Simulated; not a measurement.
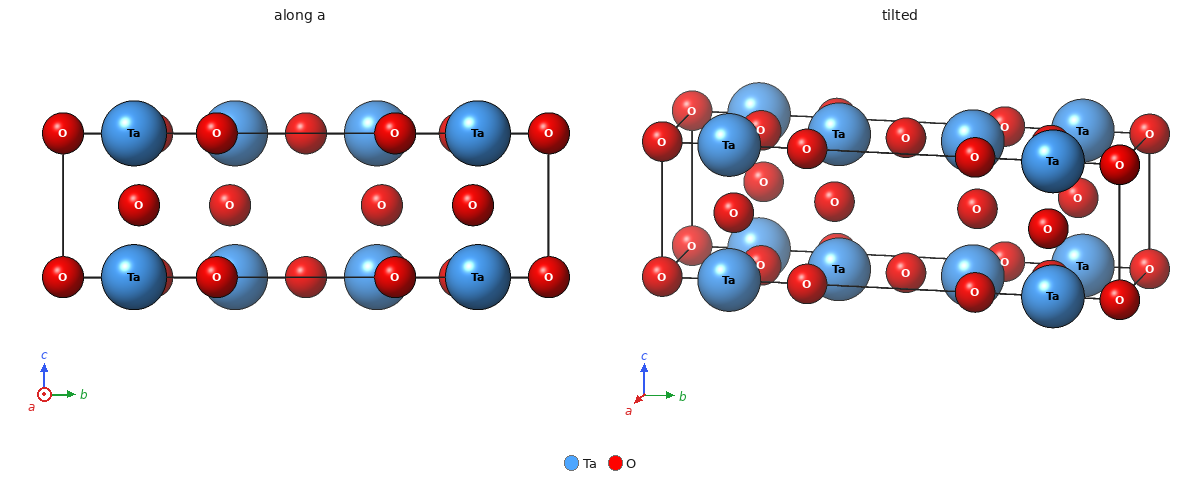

Spheres-only drawing of the structure, looking along the a axis and slightly off an axis. The conventional unit cell is outlined; an atom on or near a face, edge or corner is repeated at each equivalent position.

Ta$_{2}$O$_{5}$, space group Cmmm (No. 65), a = 3.72 Å, b = 12.64 Å, c = 3.74 Å, α = 90.00°, β = 90.00°, γ = 90.00°.

Results below were computed with DFT, r2SCAN, plane waves, PAW; the settings were wavefunction cutoff 500 eV, k-points about 0.28 Å⁻¹ apart, no spin polarisation.

> Does it come out as a metal, or with a gap?

A semiconductor at this level, with a gap of 2.86 eV, indirect; the smallest direct gap is 3.35 eV.

> How far is the cell from zero pressure?

The computed pressure is 25.7 GPa (compressed: it would expand). The stress isn't hydrostatic: its largest component is 28.2 GPa in size.

Origin of the cell: a structure listed in the Materials Project. The cell was then strained or its atoms displaced on purpose. It was run through an electronic-structure code as a DFT input.

At this level of theory the cell isn't at rest (compressed, at 26 GPa), so its distances can differ from those at equilibrium, the more so the softer the solid.

The r2SCAN single point behind this (7 atoms in its input) took 23 s (wall time) on 2 threads of AMD EPYC 7R13 (Zen 3), with a peak memory of 0.92 GiB. Command: `dft run input.yaml --threads 2 --pin off --max-ram 29491MiB --backend cpu --events-out ev --progress --plain --runs-dir out`. The host was shared with other jobs. The program was a development build.
